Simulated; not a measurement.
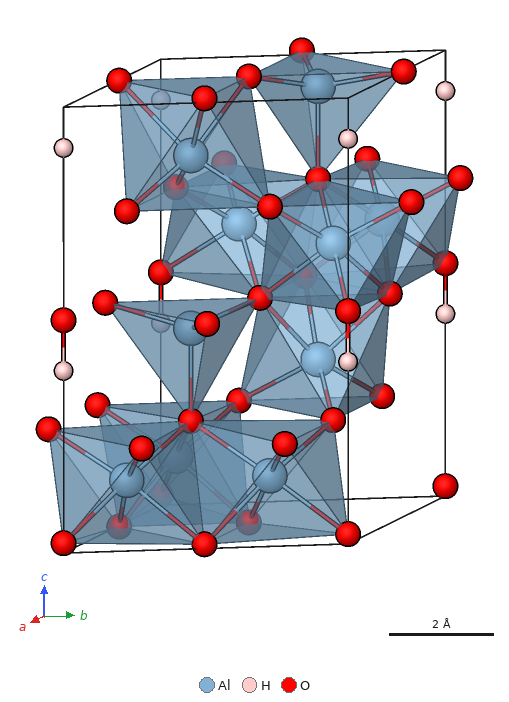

**Figure 1.** The input geometry (polyhedral view of the cell of the calculation, seen slightly off an axis; polyhedra are completed across the faces of the cell). An atom can appear more than once, as a periodic image.

Run report: Al$_{5}$HO$_{8}$, geometry relaxation (part 1 of 2)

The run: geometry relaxation of Al$_{5}$HO$_{8}$ (P6₃mc, 28 atoms in the cell). Method and program: DFT PBEsol, scalar-relativistic, plane waves, PAW, no spin polarisation.

The structure derives from an entry of the Crystallography Open Database.

## The program's output
```
Engine: dft, x86_64-unknown-linux-gnu
Pseudopotentials: kind: paw
Pseudopotential: Al, paw, valence charge 3, recommended cutoff 420 eV (normal), Al.paw
Pseudopotential: H, paw, valence charge 1, recommended cutoff 420 eV (normal), H.paw
Pseudopotential: O, paw, valence charge 6, recommended cutoff 420 eV (normal), O.paw
Functional definition: PBEsol
  exchange = pbesol_x
  correlation = pbesol_c
Crystal: 28 atoms, lattice volume = 237.428 Å³
Basis set: ecut = 420 eV, 4673 PW (Γ), exchange–correlation on 80×80×120 points (8 copies of the dense FFT grid, shifted against one another)
Bands: 92, of which v1, the nominal top of the filled ones, is band 64 counted from 1 (63 counted from 0)
Symmetry: 12 space group operations
Space group: P63mc (ITA 186), of the structure as read, at distance tolerance 6.2e-5 Å
k-points: 21 of 144 (time reversal used)
Non-local potential: Al, projectors of the file, l = 0: 2, l = 1: 2, l = 2: 1
Non-local potential: H, projectors of the file, l = 0: 2, l = 1: 1
Non-local potential: O, projectors of the file, l = 0: 2, l = 1: 2, l = 2: 1
PAW form: soft (Blöchl's): semilocal exchange-correlation on the pseudo side does not see the compensation charge
PAW frozen core: Al, regenerated for the run's functional, and the local potential with it (the file was generated under x = pbe(κ = 0.804, μ = 0.2195149727645171), c = pbe(β = 0.06672455060314922))
PAW frozen core: O, regenerated for the run's functional, and the local potential with it (the file was generated under x = pbe(κ = 0.804, μ = 0.2195149727645171), c = pbe(β = 0.06672455060314922))
PAW one-centre angular grid: Al, 110 points (default); XC on 64 Gauss nodes
PAW one-centre angular grid: H, 110 points (default); XC on 64 Gauss nodes
PAW one-centre angular grid: O, 110 points (default); XC on 64 Gauss nodes
Initial density: superposition of atomic densities (neutral atoms: chi_scale 0, normalization atom), corrected by the library's trained network
Initial wavefunctions: pseudopotential atomic-orbital guess
Functional: x = pbesol(κ = 0.804, μ = 0.12345679012345678), c = pbesol(β = 0.046)
SCF iter   1: F=—  HF=-14290.013919 eV  |F-HF|=—  |Δ(HF+E_count)|=         —  Δρ=1.48e-2  dr2=3.95e-1  ethr=1.77e-3  ⟨swp⟩=7.0  Hψ=9213  notcnv=0  defer=230
preconditioner: auto → Resta (q_TF=auto, 2.461 Å⁻¹)  ε∞=3.5  [insulator: Δε(μ)=4.815 eV  Ē_g=17.117 eV  σ=0.020 eV  W_gap=1.00  n_scr=54 (ndim 8)  ℏωp=27.3 eV  f_vac=0.000  D(μ)=0.00/eV (n_scr^D=0)  ε∞_Penn≈3.5]
SCF iter   2: F=—  HF=-14289.893551 eV  |F-HF|=—  |Δ(HF+E_count)|=   1.20e-1  Δρ=2.17e-3  dr2=5.94e-3  ethr=3.08e-4  ⟨swp⟩=2.3  Hψ=3364  notcnv=0  defer=479
SCF iter   3: F=—  HF=-14289.893327 eV  |F-HF|=—  |Δ(HF+E_count)|=   2.24e-4  Δρ=1.14e-3  dr2=2.03e-3  ethr=4.64e-6  ⟨swp⟩=1.8  Hψ=2057  notcnv=0  defer=479
SCF iter   4: F=—  HF=-14289.893376 eV  |F-HF|=—  |Δ(HF+E_count)|=   4.88e-5  Δρ=3.20e-4  dr2=1.78e-4  ethr=1.58e-6  ⟨swp⟩=2.4  Hψ=2625  notcnv=0  defer=479
SCF iter   5: F=—  HF=-14289.893348 eV  |F-HF|=—  |Δ(HF+E_count)|=   2.81e-5  Δρ=7.82e-5  dr2=1.48e-5  ethr=1.39e-7  ⟨swp⟩=2.0  Hψ=2712  notcnv=0  defer=479
SCF iter   6: F=—  HF=-14289.893329 eV  |F-HF|=—  |Δ(HF+E_count)|=   1.94e-5  Δρ=1.89e-5  dr2=5.02e-7  ethr=1.15e-8  ⟨swp⟩=2.0  Hψ=2405  notcnv=0  defer=479
SCF iter   7: F=-14289.893329 eV  HF=-14289.893329 eV  |F-HF|=1.57e-8  |Δ(HF+E_count)|=   3.64e-8  Δρ=4.46e-6  dr2=3.53e-8  ethr=7.81e-11  ⟨swp⟩=21.9  Hψ=16862  notcnv=0
SCF 1 converged in 7 iterations: F = -14289.893329 eV  dr2 = 3.53e-8
  greatest PAW one-centre occupation: 0.860 electrons in one spin orbital (limit 2), on the O atom at site 21 (counted from 0), in its partial waves of l = 0
relax step   1: F+E_penalty+E_count = -14289.89332882 eV  Δ(F+E_penalty+E_count) = +0.000e0 eV  max|allowed force component| = 2.665e-2 eV/Å  Δτ_max = 0.0000 Å  P = -0.108 GPa  Ω = 237.428 Å³  (7 SCF iters, dr2 threshold 1.00e-7 eV, accepted)
Crystal: 28 atoms, lattice volume = 237.367 Å³
Initial density: handed on by an earlier stage of this run
Initial wavefunctions: those handed on with the density
iter 1 solved again at ethr=8.57e-9 eV; its pass at ethr=3.10e-3 eV (dr2=1.10e-5 eV) is discarded
SCF iter   1: F=—  HF=-14289.893841 eV  |F-HF|=—  |Δ(HF+E_count)|=         —  Δρ=7.26e-5  dr2=1.16e-5  ethr=8.57e-9  ⟨swp⟩=2.1  Hψ=6670  notcnv=0
preconditioner: auto → Resta (q_TF=auto, 2.461 Å⁻¹)  ε∞=3.5  [insulator: Δε(μ)=4.922 eV  Ē_g=17.204 eV  σ=0.020 eV  W_gap=1.00  n_scr=54 (ndim 8)  ℏωp=27.3 eV  f_vac=0.000  D(μ)=0.00/eV (n_scr^D=0)  ε∞_Penn≈3.5]
SCF iter   2: F=—  HF=-14289.893770 eV  |F-HF|=—  |Δ(HF+E_count)|=   7.10e-5  Δρ=3.19e-5  dr2=2.18e-6  ethr=8.57e-9  ⟨swp⟩=2.1  Hψ=2889  notcnv=0
SCF iter   3: F=—  HF=-14289.893769 eV  |F-HF|=—  |Δ(HF+E_count)|=   5.05e-7  Δρ=1.21e-5  dr2=3.55e-7  ethr=1.70e-9  ⟨swp⟩=2.5  Hψ=2909  notcnv=0
SCF iter   4: F=-14289.893769 eV  HF=-14289.893769 eV  |F-HF|=3.19e-9  |Δ(HF+E_count)|=   6.45e-8  Δρ=2.48e-6  dr2=1.40e-8  ethr=4.82e-11  ⟨swp⟩=9.8  Hψ=12940  notcnv=0
SCF 2 converged in 4 iterations: F = -14289.893769 eV  dr2 = 1.40e-8
relax step   2: F+E_penalty+E_count = -14289.89376906 eV  Δ(F+E_penalty+E_count) = -4.402e-4 eV  max|allowed force component| = 2.373e-2 eV/Å  Δτ_max = 0.0006 Å  P = -0.054 GPa  Ω = 237.367 Å³  energy of the carried Pulay correction = +3.534e-4 eV  (4 SCF iters, dr2 threshold 6.17e-8 eV, accepted)
Crystal: 28 atoms, lattice volume = 237.290 Å³
iter 1 solved again at ethr=3.50e-8 eV; its pass at ethr=3.10e-3 eV (dr2=4.48e-5 eV) is discarded
SCF iter   1: F=—  HF=-14289.894337 eV  |F-HF|=—  |Δ(HF+E_count)|=         —  Δρ=1.39e-4  dr2=4.73e-5  ethr=3.50e-8  ⟨swp⟩=2.9  Hψ=6961  notcnv=0
preconditioner: auto → Resta (q_TF=auto, 2.462 Å⁻¹)  ε∞=3.5  [insulator: Δε(μ)=4.925 eV  Ē_g=17.208 eV  σ=0.020 eV  W_gap=1.00  n_scr=54 (ndim 8)  ℏωp=27.3 eV  f_vac=0.000  D(μ)=0.00/eV (n_scr^D=0)  ε∞_Penn≈3.5]
SCF iter   2: F=—  HF=-14289.894259 eV  |F-HF|=—  |Δ(HF+E_count)|=   7.83e-5  Δρ=6.75e-5  dr2=1.13e-5  ethr=3.50e-8  ⟨swp⟩=2.4  Hψ=2790  notcnv=0
SCF iter   3: F=—  HF=-14289.894294 eV  |F-HF|=—  |Δ(HF+E_count)|=   3.53e-5  Δρ=2.67e-5  dr2=1.34e-6  ethr=8.81e-9  ⟨swp⟩=2.2  Hψ=2809  notcnv=0
SCF iter   4: F=—  HF=-14289.894294 eV  |F-HF|=—  |Δ(HF+E_count)|=   3.13e-7  Δρ=5.67e-6  dr2=7.16e-8  ethr=1.05e-9  ⟨swp⟩=2.0  Hψ=2979  notcnv=0
SCF iter   5: F=-14289.894294 eV  HF=-14289.894294 eV  |F-HF|=1.04e-8  |Δ(HF+E_count)|=   1.13e-9  Δρ=3.12e-6  dr2=1.56e-8  ethr=2.75e-11  ⟨swp⟩=12.1  Hψ=11814  notcnv=0
SCF 3 converged in 5 iterations: F = -14289.894294 eV  dr2 = 1.56e-8
relax step   3: F+E_penalty+E_count = -14289.89429415 eV  Δ(F+E_penalty+E_count) = -5.251e-4 eV  max|allowed force component| = 5.545e-3 eV/Å  Δτ_max = 0.0011 Å  P = +0.015 GPa  Ω = 237.290 Å³  energy of the carried Pulay correction = +7.914e-4 eV  (5 SCF iters, dr2 threshold 3.52e-8 eV, accepted)
Crystal: 28 atoms, lattice volume = 237.297 Å³
iter 1 solved again at ethr=1.35e-9 eV; its pass at ethr=3.10e-3 eV (dr2=1.72e-6 eV) is discarded
SCF iter   1: F=—  HF=-14289.894328 eV  |F-HF|=—  |Δ(HF+E_count)|=         —  Δρ=3.29e-5  dr2=1.69e-6  ethr=1.35e-9  ⟨swp⟩=2.1  Hψ=6424  notcnv=0
preconditioner: auto → Resta (q_TF=auto, 2.462 Å⁻¹)  ε∞=3.5  [insulator: Δε(μ)=4.924 eV  Ē_g=17.207 eV  σ=0.020 eV  W_gap=1.00  n_scr=54 (ndim 8)  ℏωp=27.3 eV  f_vac=0.000  D(μ)=0.00/eV (n_scr^D=0)  ε∞_Penn≈3.5]
SCF iter   2: F=—  HF=-14289.894261 eV  |F-HF|=—  |Δ(HF+E_count)|=   6.75e-5  Δρ=1.56e-5  dr2=3.67e-7  ethr=1.32e-9  ⟨swp⟩=2.0  Hψ=3191  notcnv=0
SCF iter   3: F=—  HF=-14289.894261 eV  |F-HF|=—  |Δ(HF+E_count)|=   8.07e-8  Δρ=4.85e-6  dr2=4.47e-8  ethr=2.87e-10  ⟨swp⟩=2.0  Hψ=2890  notcnv=0
SCF iter   4: F=—  HF=-14289.894261 eV  |F-HF|=—  |Δ(HF+E_count)|=   9.47e-9  Δρ=1.25e-6  dr2=3.22e-9  ethr=3.49e-11  ⟨swp⟩=2.0  Hψ=2923  notcnv=0
SCF iter   5: F=-14289.894261 eV  HF=-14289.894261 eV  |F-HF|=3.86e-10  |Δ(HF+E_count)|=  1.31e-10  Δρ=5.11e-7  dr2=6.00e-10  ethr=1.50e-12  ⟨swp⟩=8.9  Hψ=9246  notcnv=0
SCF 4 converged in 5 iterations: F = -14289.894261 eV  dr2 = 6.00e-10
relax step   4: F+E_penalty+E_count = -14289.89426054 eV  Δ(F+E_penalty+E_count) = +3.361e-5 eV  max|allowed force component| = 3.273e-3 eV/Å  Δτ_max = 0.0003 Å  P = +0.003 GPa  Ω = 237.297 Å³  energy of the carried Pulay correction = +7.510e-4 eV  (5 SCF iters, dr2 threshold 1.92e-9 eV, accepted)
Initial wavefunctions: pseudopotential atomic-orbital guess (no wavefunctions were taken with the density)
iter 1 solved again at ethr=5.43e-8 eV; its pass at ethr=3.10e-3 eV (dr2=6.95e-5 eV) is discarded
SCF iter   1: F=—  HF=-14289.893432 eV  |F-HF|=—  |Δ(HF+E_count)|=         —  Δρ=7.44e-6  dr2=2.23e-8  ethr=5.43e-8  ⟨swp⟩=8.3  Hψ=16171  notcnv=0  defer=5
SCF iter   2: F=—  HF=-14289.893422 eV  |F-HF|=—  |Δ(HF+E_count)|=   9.47e-6  Δρ=4.04e-6  dr2=7.21e-9  ethr=1.74e-11  ⟨swp⟩=3.0  Hψ=4172  notcnv=0  defer=3
SCF iter   3: F=—  HF=-14289.893422 eV  |F-HF|=—  |Δ(HF+E_count)|=   6.20e-9  Δρ=1.97e-6  dr2=1.43e-9  ethr=5.63e-12  ⟨swp⟩=2.6  Hψ=3123  notcnv=0  defer=3
SCF iter   4: F=-14289.893422 eV  HF=-14289.893422 eV  |F-HF|=1.78e-10  |Δ(HF+E_count)|=   2.27e-9  Δρ=3.79e-7  dr2=2.17e-10  ethr=1.00e-12  ⟨swp⟩=12.0  Hψ=12013  notcnv=0
SCF 5 converged in 4 iterations: F = -14289.893422 eV  dr2 = 2.17e-10
  greatest PAW one-centre occupation: 0.860 electrons in one spin orbital (limit 2), on the O atom at site 20 (counted from 0), in its partial waves of l = 0
relax step   5: F+E_penalty+E_count = -14289.89342214 eV  Δ(F+E_penalty+E_count) = +8.384e-4 eV  max|allowed force component| = 3.261e-3 eV/Å  Δτ_max = 0.0000 Å  P = -0.003 GPa  Ω = 237.297 Å³  stress off target by 8.00e-3 GPa  SCF on the basis re-selected at this cell (its energy is not comparable with the rows above)  (4 SCF iters)
```

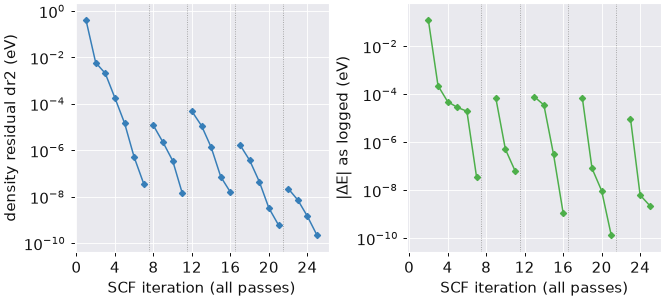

**Figure 2.** Convergence of the self-consistent field: density residual dr2 and size of the energy change against the SCF iteration. The dotted lines part the SCF passes of the relaxation: geometry steps, rejected trials and re-solves on a re-selected basis. The 5 passes take 4 to 7 iterations each, 25 in all.

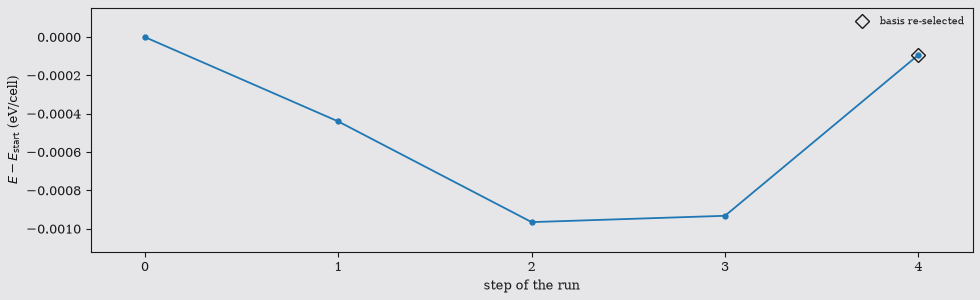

**Figure 3.** Progress of the relaxation, step by step (the first geometry is step 0 here and step 1 in the log). The atoms keep their places relative to the cell (all moves are under 0.005 Å). The volume changes by −0.1 %, with a = b stay at 5.594 Å, c 8.761 → 8.757 Å (0.0 %). The space group stays P6_3mc (No. 186). The energy falls by 0.9 meV per cell of the calculation in 3 geometry steps. The largest force component goes from 0.027 to 0.0033 eV/Å. Pressure: −0.11 GPa at the start and 0.00 GPa at the end. A last SCF at the same geometry on a re-selected plane-wave basis shifts the energy by +0.8 meV per cell of the calculation. (Atoms are counted from 1 in the order of the input.)

```
basis re-selected at this cell: Δ(F+E_penalty+E_count) = +8.384e-4 eV, ΔP = -0.006 GPa vs the last step (what re-selecting the basis moved, of the pressure what is left beyond the Pulay correction that the steps carried, after the strain that the cell walked since its last selection, with what the two solves' SCF thresholds leave and, on support functions, any second-order correction that the steps lacked; it is no measure of the basis error at this ecutwfc). This SCF's stress stands 8.00e-3 GPa from its target on what of the cell is left free (relax.cell.stress_tol is 5.00e-2 GPa) and its largest allowed force component is 3.26e-3 eV/Å (relax.f_tol is 5.00e-3 eV/Å): within both
SCF converged after 4 iterations
Free energy (F): -14289.893422 eV
Harris-Foulkes:  -14289.893422 eV  (|F-HF|=1.78e-10)
Internal energy: -14289.893422 eV  (E = F + TS)
E sigma→0 (E₀):  -14289.893422 eV
Fermi energy:    9.786830 eV
--- Per-component energies (eV) ---
  E_band       = 45.296817
  E_kinetic    = 3142.174070
  E_local      = -5534.874878  (includes V_loc(G=0)·N_el)
  E_nonlocal   = 869.759312
  E_hartree    = 2016.502255
  E_xc         = -1601.925340
  E_vxc        = -1843.636441  (∫ρ·V_xc dr)
  E_paw        = -6996.781398  (= ΣΔE_a)
  E_vpaw       = -621.167787  (= ΣTr[D̂ρ^β])
  E_aug_tail   = 0.037866  (compensation charges beyond the density's cutoff)
  E_ewald      = -6185.541306
  E_core_change = 0.755997  (= ΣΔE_core)
  E_smearing   = -0.000000  (= −TS)
  E_closure    = 0.000000  (closes the sum)
  Σ components = -14289.893422   (vs F -14289.893422, Δ=0.00e0)
--- Forces (eV/Å), atoms counted from 1 ---
  atom   1  Al    -0.00087789    -0.00050685     0.00163012
  atom   2  Al     0.00087789     0.00050685     0.00163012
  atom   3  Al     0.00087789    -0.00050685     0.00163012
  atom   4  Al    -0.00087789     0.00050685     0.00163012
  atom   5  Al    -0.00000000     0.00000000     0.00194987
  atom   6  Al    -0.00000000    -0.00000000     0.00194987
  atom   7  Al    -0.00000000     0.00000000     0.00129905
  atom   8  Al    -0.00000000    -0.00000000     0.00129905
  atom   9  Al     0.00000000     0.00101370     0.00163012
  atom  10  Al     0.00000000    -0.00101370     0.00163012
  atom  11  H     -0.00000000    -0.00000000    -0.00121621
  atom  12  H     -0.00000000     0.00000000    -0.00121621
  atom  13  O     -0.00034376     0.00019847    -0.00099288
  atom  14  O      0.00034376    -0.00019847    -0.00099288
  atom  15  O      0.00034376     0.00019847    -0.00099288
  atom  16  O     -0.00034376    -0.00019847    -0.00099288
  atom  17  O     -0.00001176    -0.00000679    -0.00062966
  atom  18  O      0.00001176     0.00000679    -0.00062966
  atom  19  O      0.00001176    -0.00000679    -0.00062966
  atom  20  O     -0.00001176     0.00000679    -0.00062966
  atom  21  O     -0.00000000    -0.00000000     0.00123396
  atom  22  O      0.00000000     0.00000000     0.00123396
  atom  23  O     -0.00000000     0.00000000    -0.00325903
  atom  24  O     -0.00000000    -0.00000000    -0.00325903
  atom  25  O     -0.00000000    -0.00039694    -0.00099288
  atom  26  O     -0.00000000     0.00039694    -0.00099288
  atom  27  O      0.00000000    -0.00001358    -0.00062966
  atom  28  O      0.00000000     0.00001358    -0.00062966
  max |Σ_I F_I| component: 6.07e-5 eV/Å
--- Stress (GPa, compression-positive) ---
       -0.008004       0.000000       0.000000
       -0.000000      -0.008004       0.000000
        0.000000       0.000000       0.006761
  P = ⅓ Tr σ = -0.0031 GPa (-0.031 kbar)
--- Band table (eV; the first three rows and the last of 21) ---
  k-point 0: bands = ["-12.6477", "-12.2875", "-11.5362", "-11.3482", "-10.8537", "-10.3294", "-10.0410", "-10.0410", "-9.9487", "-9.9487", "-9.8312", "-9.4644", "-9.0791", "-9.0791", "-8.9667", "-8.9667", "-0.8200", "-0.7301", "-0.2523", "0.5189", "0.5189", "0.6997", "0.8382", "0.8382", "1.5793", "1.8187", "1.8187", "2.0216", "2.0359", "2.0359", "2.2956", "2.6373", "3.7019", "3.7019", "3.7914", "3.7914", "4.2685", "4.4898", "4.4898", "4.7316", "4.8896", "4.8896", "4.9877", "4.9893", "5.1586", "5.1586", "5.2517", "5.2517", "5.3548", "5.5508", "5.5508", "5.6308", "5.6308", "5.8884", "6.0202", "6.0202", "6.0597", "6.0597", "6.3330", "6.9162", "7.0074", "7.0074", "7.3248", "7.3248", "12.2488", "13.9356", "14.6505", "14.7658", "14.9267", "14.9267", "15.4560", "15.6650", "15.6722", "15.6722", "16.3020", "16.6309", "16.6309", "16.7600", "17.5907", "17.6219", "17.6219", "18.1519", "18.8526", "18.8526", "18.9703", "19.0077", "19.1601", "19.1601", "19.3402", "19.3402", "20.3930", "20.4388"]
  k-point 1: bands = ["-12.6040", "-12.3519", "-11.5188", "-11.3970", "-10.7384", "-10.3817", "-10.0286", "-10.0286", "-9.9635", "-9.9635", "-9.7856", "-9.5263", "-9.0614", "-9.0614", "-8.9821", "-8.9821", "-0.7507", "-0.6967", "-0.1525", "0.5038", "0.5883", "0.5883", "0.8344", "0.8344", "1.3784", "1.6911", "1.7389", "1.7389", "1.9205", "1.9205", "2.6518", "2.9501", "3.8795", "3.8795", "3.8872", "3.8872", "4.2141", "4.4355", "4.4355", "4.5671", "4.8383", "4.8383", "5.0268", "5.2433", "5.2433", "5.2479", "5.2479", "5.2687", "5.2720", "5.5277", "5.5277", "5.5668", "5.5668", "5.9825", "6.0324", "6.0324", "6.0444", "6.0444", "6.2838", "6.6269", "7.0279", "7.0279", "7.2494", "7.2494", "12.5340", "13.7760", "14.7157", "14.7351", "15.1003", "15.1003", "15.5293", "15.6570", "15.6570", "15.7679", "16.3164", "16.4069", "16.7371", "16.7371", "17.3772", "17.3808", "17.3808", "18.0967", "18.4949", "18.4949", "18.9543", "18.9543", "19.0702", "19.2842", "19.7886", "19.7886", "20.3831", "20.3869"]
  k-point 2: bands = ["-12.4879", "-12.4879", "-11.4693", "-11.4693", "-10.5331", "-10.5331", "-9.9973", "-9.9973", "-9.9973", "-9.9973", "-9.6643", "-9.6643", "-9.0206", "-9.0206", "-9.0206", "-9.0206", "-0.6685", "-0.6685", "0.1311", "0.1311", "0.7435", "0.7435", "0.7435", "0.7435", "1.3466", "1.3466", "1.7397", "1.7397", "1.7397", "1.7397", "3.0814", "3.0814", "4.0197", "4.0197", "4.0197", "4.0197", "4.2420", "4.2420", "4.5602", "4.5602", "4.5602", "4.5602", "5.1313", "5.1313", "5.3421", "5.3421", "5.3421", "5.3421", "5.4653", "5.4653", "5.4653", "5.4653", "5.9520", "5.9520", "6.0369", "6.0369", "6.0369", "6.0369", "6.1513", "6.1513", "7.1101", "7.1101", "7.1101", "7.1101", "13.1835", "13.1835", "14.8022", "14.8022", "15.4618", "15.4618", "15.4618", "15.4618", "15.7727", "15.7727", "16.1243", "16.1243", "16.9904", "16.9904", "16.9904", "16.9904", "17.5736", "17.5736", "18.5246", "18.5246", "18.5246", "18.5246", "19.4385", "19.4385", "20.2030", "20.2030", "20.2030", "20.2030"]
```

Cost: the PBEsol cell relaxation behind this (28 atoms in its input) took 84 s of wall time on 8 threads of Intel Xeon at 2.5 GHz (Skylake/Cascade Lake), with a peak memory of 1.3 GiB. Launch command: `dft run input.yaml --threads 8 --pin off --max-ram 22528MiB --backend cpu --events-out ev --progress --plain --runs-dir out`. The host was shared, and the program was a development build.
